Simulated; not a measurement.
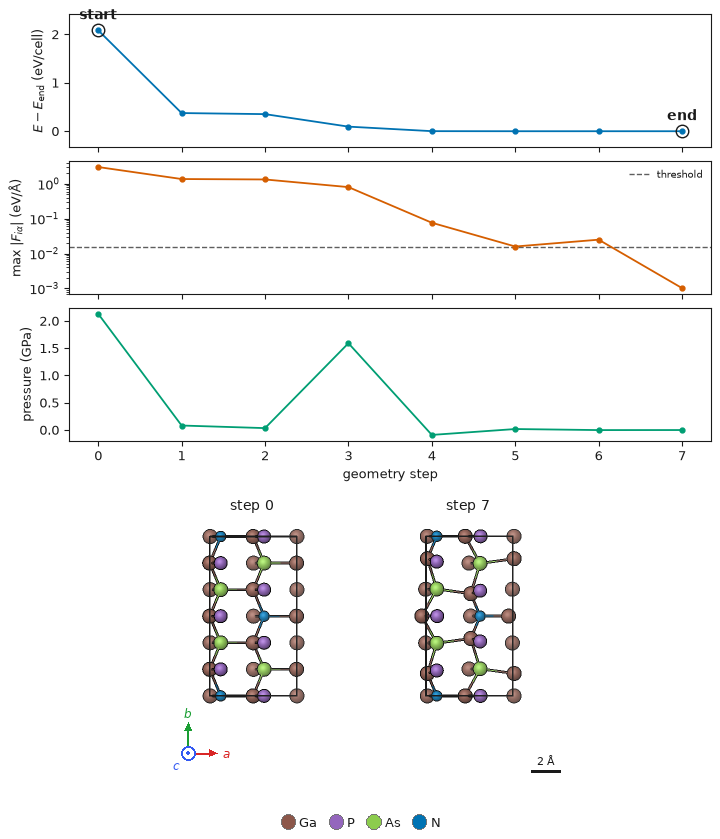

First and last geometry of a relaxation of a crystal of Ga₆As₂P₃N (set up in Cm), with the history of the run. Style: ball-and-stick. Shown: the conventional cell (2 times the calculation's cell), along the c axis. Lengths and directions refer to the drawn axes.

Case: 1 of 3 As sites taken by N, cell and atoms relaxed.

Level of theory: DFT PBEsol, scalar-relativistic, plane waves, PAW. (plane-wave cutoff 420 eV; k-point mesh 8 × 8 × 6; occupations gaussian; smearing width 0.1 eV; no spin polarisation; cell and atoms relaxed; force threshold 0.015 eV/Å; at most 60 steps)

Question: What do the curves and the structures tell?

Answer: The run was cut off at its time limit before it had confirmed the relaxation, so the last structure need not be the relaxed one. The largest moves relative to the cell, 0.32 Å, are those of Ga atoms. Largest moves by element: Ga 0.32 Å, P 0.09 Å, As 0.04 Å, N 0.02 Å. The drawn cell changes as follows: a 6.555 → 6.538 Å (−0.3 %), b 11.354 → 11.372 Å (+0.2 %), c 6.588 → 6.518 Å (−1.1 %), β 109.4° → 109.1°; the volume changes by −1.0 %. Among the contacts that change: Ga–N 2.309 → 1.996 Å, Ga–N 2.309 → 2.025 Å, Ga–N 2.276 → 2.035 Å, As–Ga 2.309 → 2.467 Å. Bond angles that change, for instance: Ga–P–Ga 110.9° → 124.3°, As–Ga–As 110.1° → 99.1°, P–Ga–N 108.9° → 117.7°. The space group stays Cm (No. 8). After 7 geometry steps the energy has fallen by 2.084 eV per cell of the calculation. Largest force component: 3 eV/Å at the start, 0.001 eV/Å at the end. The pressure goes from 2.13 to 0.00 GPa. Cost: 21 min on 2 threads of Arm Neoverse V1, with other jobs on the host, peak memory 1.6 GiB.

```
step  E − E(0), meV/atom  largest force component, eV/Å  pressure, GPa  volume, Å³/atom
   0                0.00                         3.0420           2.13           19.275
   1             -142.37                         1.3769           0.08           19.191
   2             -144.21                         1.3380           0.03           19.194
   3             -165.73                         0.8079           1.59           18.790
   4             -173.51                         0.0766          -0.09           19.107
   5             -173.63                         0.0159           0.02           19.083
   6             -173.63                         0.0250           0.00           19.086
   7             -173.63                         0.0010           0.00           19.087
```
